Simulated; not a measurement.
## Band-structure calculation, with input and output: TiPbO3

- system: TiPbO3 (5 atoms in the cell)
- method: DFT PBE, scalar-relativistic, plane waves, PAW, no spin polarisation

The structure derives from an entry of the Crystallography Open Database. Figures and captions count atoms from 1; the log counts them from 0 in places.

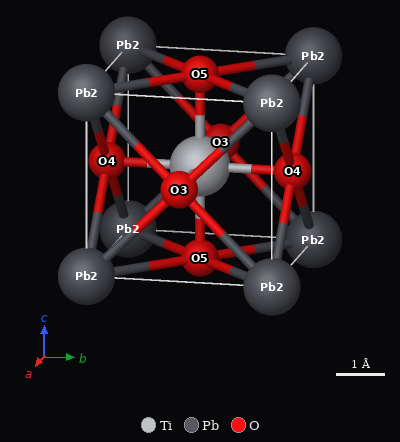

Fig. 1: The input geometry (ball-and-stick view of the cell of the calculation, seen slightly off an axis; atoms are numbered from 1 in the order of the input).

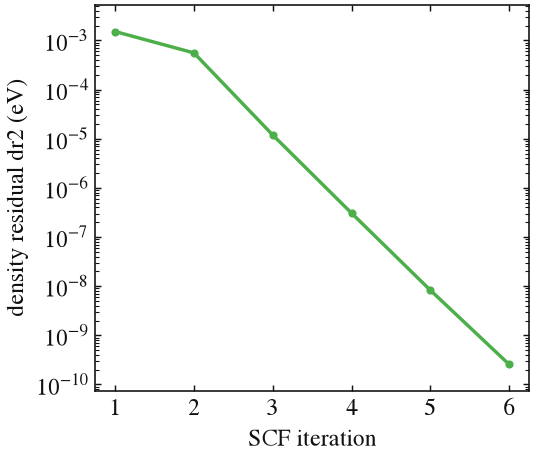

Fig. 2: Convergence of the self-consistent field: density residual dr2 against the SCF iteration. The residual falls at every step.

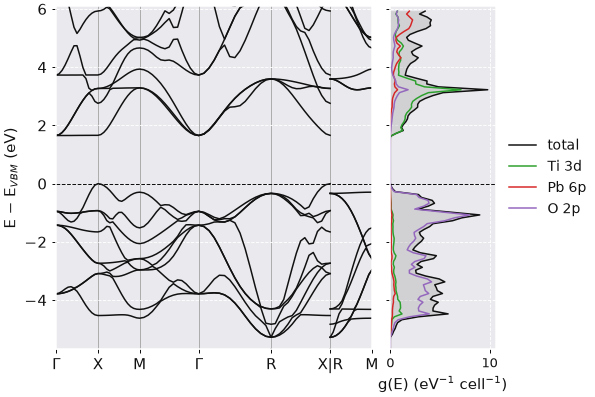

Fig. 3: Band structure along Γ–X–M–Γ–R–X|R–M and density of states (projected on Löwdin-orthogonalised atomic shells), with energies from the valence-band top. There is a gap of 1.66 eV on this path, direct, at X.

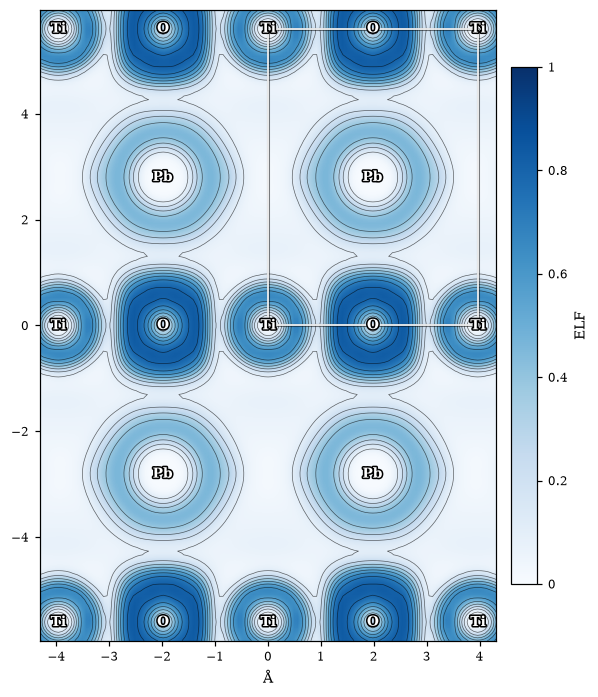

Fig. 4: Electron localisation function on the (011̄) plane of the conventional cell. The plane passes through Ti, Pb and O nuclei. Ti–O (1.98 Å): the ELF is about 0.20 at the midpoint. The strong features right at Ti lie inside the PAW spheres (semicore, d or f shells) and say nothing about bonding. Core electrons are frozen (PAW), so the fields are smoothed inside the atomic spheres.

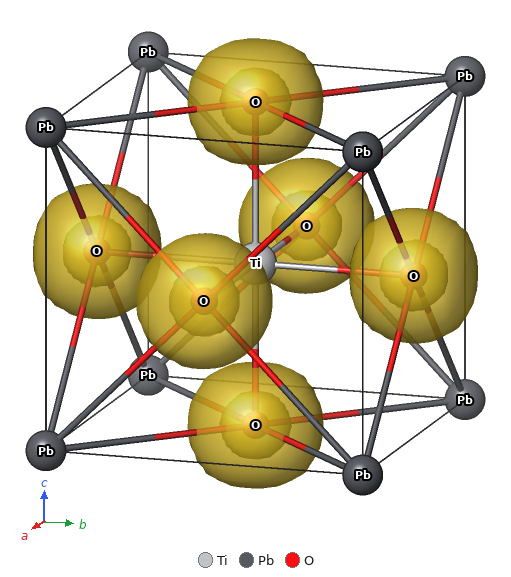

Fig. 5: Isosurface of the electron localisation function at 0.75 (yellow), seen slightly off an axis. Core shells and regions of very low density are left out. Sticks mark near contacts. The outline is the cell set on symmetry axes. Profiles from the grid: Ti–O (1.98 Å): the ELF is about 0.20 at the midpoint.

The input and output of the run follow.

## Input
```yaml
crystal:
  lattice:
    - [3.966444627, 0.0, 0.0]
    - [0.0, 3.966444627, 0.0]
    - [0.0, 0.0, 3.966444627]
  atoms:
    - { symbol: Ti, position: [0.5, 0.5, 0.5] }
    - { symbol: Pb, position: [0.0, 0.0, 0.0] }
    - { symbol: O, position: [0.0, 0.5, 0.5] }
    - { symbol: O, position: [0.5, 0.0, 0.5] }
    - { symbol: O, position: [0.5, 0.5, 0.0] }
basis:
  ecutwfc: 420
kpoints:
  mp_grid: { grid: [8, 8, 8] }
  band_path:
    path:
      - [[0.0, 0.0, 0.0], [0.0, 0.5, 0.0], [0.5, 0.5, 0.0], [0.0, 0.0, 0.0], [0.5, 0.5, 0.5], [0.0, 0.5, 0.0]]
      - [[0.5, 0.5, 0.5], [0.5, 0.5, 0.0]]
    npoints: 14
hamiltonian:
  xc: pbe
scf:
  occupations: { method: gaussian, width: 0.02 }
  n_extra_bands: 12
output:
  forces: true
  stress: true
  eigenvalues: true
  populations: true
  dos: { projected: true, de: 0.02, nscf_kmesh: { grid: [12, 12, 12] } }
  bader: true
  write_density: true
  write_potential: true
  elf: true
  volumetric_format: npy
```

Launch command:
```bash
dft run input.yaml --threads 1 --pin off --max-ram 2560MiB --backend cpu --events-out ev --progress --plain --runs-dir out
```

## What the program printed
```
scf.n_extra_bands = 12 over 22 filled bands (N_el = 44.0): the run solves 34 bands
Engine: dft, x86_64-unknown-linux-gnu
Pseudopotentials: kind: paw
Pseudopotential: Ti, paw, valence charge 12, recommended cutoff 420 eV (normal), Ti.paw
Pseudopotential: Pb, paw, valence charge 14, recommended cutoff 420 eV (normal), Pb.paw
Pseudopotential: O, paw, valence charge 6, recommended cutoff 420 eV (normal), O.paw
Functional definition: PBE
  parameter kappa = 0.804
  parameter beta = 0.06672455060314922
  exchange = pbe_x(kappa = kappa, mu = beta*pi^2/3)
  correlation = pbe_c(beta = beta)
Crystal: 5 atoms, lattice volume = 62.403 Å³
Basis set: ecut = 420 eV, 1213 PW (Γ), exchange–correlation on 54×54×54 points (8 copies of the dense FFT grid, shifted against one another)
Bands: 34, of which v1, the nominal top of the filled ones, is band 22 counted from 1 (21 counted from 0)
Symmetry: 48 space group operations
Space group: Pm-3m (ITA 221), of the structure as read, at distance tolerance 4.0e-5 Å
k-points: 35 of 512
Non-local potential: Ti, projectors of the file, l = 0: 3, l = 1: 2, l = 2: 3, l = 3: 1
Non-local potential: Pb, projectors of the file, l = 0: 2, l = 1: 2, l = 2: 2, l = 3: 2
Non-local potential: O, projectors of the file, l = 0: 2, l = 1: 2, l = 2: 1
PAW form: soft (Blöchl's): semilocal exchange-correlation on the pseudo side does not see the compensation charge
PAW one-centre angular grid: Ti, 590 points (default); XC on 64 Gauss nodes
PAW one-centre angular grid: Pb, 590 points (default); XC on 64 Gauss nodes
PAW one-centre angular grid: O, 110 points (default); XC on 64 Gauss nodes
Initial density: superposition of atomic densities (neutral atoms: chi_scale 0, normalization atom), corrected by the library's trained network
Initial wavefunctions: pseudopotential atomic-orbital guess
Functional: x = pbe(κ = 0.804, μ = 0.2195149727645171), c = pbe(β = 0.06672455060314922)
SCF iter   1: F=—  HF=-16112.338207 eV  |F-HF|=—  |Δ(HF+E_count)|=         —  Δρ=1.36e-3  dr2=1.52e-3  ethr=1.77e-3  ⟨swp⟩=6.1  Hψ=5558  notcnv=0  defer=8
preconditioner: auto → Resta (q_TF=auto, 2.574 Å⁻¹)  ε∞=4.0  [insulator: Δε(μ)=1.623 eV  Ē_g=16.303 eV  σ=0.020 eV  W_gap=1.00  n_scr=18 (ndim 8)  ℏωp=28.2 eV  f_vac=0.000  D(μ)=0.00/eV (n_scr^D=0)  ε∞_Penn≈4.0]
SCF iter   2: F=—  HF=-16112.338454 eV  |F-HF|=—  |Δ(HF+E_count)|=   2.47e-4  Δρ=7.36e-4  dr2=5.58e-4  ethr=3.45e-6  ⟨swp⟩=2.1  Hψ=1804  notcnv=0  defer=127
SCF iter   3: F=—  HF=-16112.338473 eV  |F-HF|=—  |Δ(HF+E_count)|=   1.94e-5  Δρ=1.01e-4  dr2=1.19e-5  ethr=1.27e-6  ⟨swp⟩=2.1  Hψ=1270  notcnv=0  defer=127
SCF iter   4: F=—  HF=-16112.337765 eV  |F-HF|=—  |Δ(HF+E_count)|=   7.08e-4  Δρ=3.26e-5  dr2=3.06e-7  ethr=2.71e-8  ⟨swp⟩=2.0  Hψ=1797  notcnv=0  defer=127
iter 5 did not close the SCF: its close was put off for the readings that it lacked (scf_convergence_deferred on its scf_iter line)
SCF iter   5: F=-16112.337766 eV  HF=-16112.337766 eV  |F-HF|=2.46e-8  |Δ(HF+E_count)|=   4.13e-7  Δρ=6.35e-6  dr2=8.26e-9  ethr=6.95e-10  ⟨swp⟩=2.9  Hψ=1871  notcnv=0  defer=127
SCF iter   6: F=-16112.337766 eV  HF=-16112.337766 eV  |F-HF|=3.67e-10  |Δ(HF+E_count)|=   2.72e-8  Δρ=7.32e-7  dr2=2.55e-10  ethr=1.88e-11  ⟨swp⟩=10.1  Hψ=7183  notcnv=0
SCF 1 converged in 6 iterations: F = -16112.337766 eV  dr2 = 2.55e-10
  greatest PAW one-centre occupation: 0.999 electrons in one spin orbital (limit 2), on the Ti atom at site 0 (counted from 0), in its partial waves of l = 0
NSCF: frozen V_eff on 86 k-points
NSCF: frozen V_eff on 84 k-points
SCF converged after 6 iterations
Free energy (F): -16112.337766 eV
Harris-Foulkes:  -16112.337766 eV  (|F-HF|=3.67e-10)
Internal energy: -16112.337766 eV  (E = F + TS)
E sigma→0 (E₀):  -16112.337766 eV
Fermi energy:    11.319003 eV
--- Per-component energies (eV) ---
  E_band       = -166.750447
  E_kinetic    = 1082.711267
  E_local      = -2587.244793  (includes V_loc(G=0)·N_el)
  E_nonlocal   = 496.326093
  E_hartree    = 991.019822
  E_xc         = -542.439458
  E_vxc        = -540.291115  (∫ρ·V_xc dr)
  E_paw        = -11919.778305  (= ΣΔE_a)
  E_vpaw       = -600.298771  (= ΣTr[D̂ρ^β])
  E_aug_tail   = 0.007506  (compensation charges beyond the density's cutoff)
  E_ewald      = -3632.939897
  E_smearing   = -0.000000  (= −TS)
  E_closure    = 0.000000  (closes the sum)
  Σ components = -16112.337766   (vs F -16112.337766, Δ=0.00e0)
--- Forces (eV/Å), atoms counted from 1 ---
  atom   1  Ti     0.00000000     0.00000000     0.00000000
  atom   2  Pb    -0.00000000     0.00000000     0.00000000
  atom   3  O      0.00000000     0.00000000     0.00000000
  atom   4  O      0.00000000    -0.00000000     0.00000000
  atom   5  O      0.00000000    -0.00000000     0.00000000
  max |Σ_I F_I| component: 1.04e-28 eV/Å
--- Stress (GPa, compression-positive) ---
        0.005269       0.000000       0.000000
        0.000000       0.005269       0.000000
        0.000000       0.000000       0.005269
  P = ⅓ Tr σ = 0.0053 GPa (0.053 kbar)
--- Band table (eV; the first three rows and the last of 35) ---
  k-point 0: bands = ["-46.3883", "-22.6161", "-22.6161", "-22.6161", "-7.3660", "-6.3141", "-6.3141", "-5.0940", "-5.0940", "-5.0940", "-4.9535", "-4.9535", "4.5676", "6.7094", "6.7094", "6.7094", "9.0658", "9.0658", "9.0658", "9.5426", "9.5426", "9.5426", "12.1467", "12.1467", "12.1467", "14.2228", "14.2228", "17.9033", "17.9033", "17.9033", "20.4457", "20.4457", "22.6966", "26.1363"]
  k-point 1: bands = ["-46.3881", "-22.6245", "-22.6158", "-22.6158", "-7.2963", "-6.2884", "-6.2883", "-5.0999", "-5.0999", "-5.0935", "-4.9829", "-4.9501", "4.2820", "6.7708", "6.7708", "6.9086", "8.9155", "8.9155", "9.0302", "9.2710", "9.4856", "9.4856", "12.1476", "12.4333", "12.4333", "14.2233", "14.6685", "16.9433", "17.7369", "17.7369", "20.6729", "21.1738", "23.2179", "26.0302"]
  k-point 2: bands = ["-46.3878", "-22.6447", "-22.6150", "-22.6150", "-7.1215", "-6.2268", "-6.2210", "-5.1142", "-5.1142", "-5.0923", "-5.0591", "-4.9428", "3.7934", "6.7958", "6.9432", "6.9432", "8.4994", "8.4994", "8.9478", "9.3029", "9.4873", "9.4873", "12.1498", "13.0289", "13.0289", "14.2245", "15.2322", "15.6523", "17.3487", "17.3487", "21.2766", "22.1820", "24.6621", "25.7903"]
  k-point 34: bands = ["-46.3854", "-22.6677", "-22.6677", "-22.6677", "-6.2031", "-6.2031", "-6.2031", "-5.0519", "-5.0519", "-4.7000", "-4.7000", "-4.7000", "4.8134", "5.2157", "5.2157", "5.2157", "5.6628", "6.1900", "6.1900", "10.1582", "10.1582", "10.1582", "14.0914", "14.0914", "14.0914", "17.1374", "17.1374", "17.1374", "18.0589", "18.0589", "21.6571", "21.6571", "21.6571", "25.9441"]
--- Löwdin populations: 5 sites ---
  site symbol       q [e]
     0     Ti     10.6900
     1     Pb     13.0187
     2      O      6.7107
     3      O      6.7107
     4      O      6.7107
  spilling = 0.003618 (of n_electrons = 44.000000)
--- Bader charges: 5 sites ---
  site symbol  charge [e]  shift [e]
     0     Ti      2.2478     0.0031
     1     Pb      1.3930     0.0000
     2      O     -1.2136     0.0010
     3      O     -1.2136     0.0010
     4      O     -1.2136     0.0010
  estimated error of the sums over rays = 3.6e-4 e
```

## File bader_charges.tsv
```
# site	symbol	x_ang	y_ang	z_ang	partial_charge_e	electrons	volume_ang3	relative_density_drop	shared_charge_e	partial_wave_shift_e
# quadrature_error_electrons = 3.6e-4
0	Ti	1.9832	1.9832	1.9832	2.24780	19.75220	7.03	-	2.24780	0.00308
1	Pb	0.0000	0.0000	0.0000	1.39301	80.60699	19.10	-	1.39301	0.00000
2	O	0.0000	1.9832	1.9832	-1.21360	9.21360	12.09	-	-1.21360	0.00103
3	O	1.9832	0.0000	1.9832	-1.21360	9.21360	12.09	-	-1.21360	0.00103
4	O	1.9832	1.9832	0.0000	-1.21360	9.21360	12.09	-	-1.21360	0.00103
```

## File populations.tsv
```
# site	symbol	l	j	q
# orbitals = lowdin
# n_electrons = 44.000000
# spilling = 0.003618
0	Ti	0_3S	-	1.918959
0	Ti	0_4S	-	0.462316
0	Ti	1_3P	-	5.988737
0	Ti	2_3D	-	2.319980
1	Pb	0_6S	-	1.923387
1	Pb	1_6P	-	1.099790
1	Pb	2_5D	-	9.995494
2	O	0_2S	-	1.790072
2	O	1_2P	-	4.920646
3	O	0_2S	-	1.790072
3	O	1_2P	-	4.920646
4	O	0_2S	-	1.790072
4	O	1_2P	-	4.920646
```

## Summary

```tsv
quantity	value
outcome	converged
space group (tolerance 0.01 Å)	Pm-3m (221)
electrons treated	44
free energy	−16112.3378 eV
Fermi energy	11.319 eV
gap on the k-point mesh	1.66 eV
gap on the band path	1.66 eV
pressure	0.01 GPa
largest force (length of the vector)	under 0.001 eV/Å
hardware	1 thread of AMD EPYC (Zen 5), 192 GiB of memory available, shared host
wall time	28 s
peak memory	0.43 GiB
```

## Remarks

Spin–orbit coupling is left out, which matters for Pb.
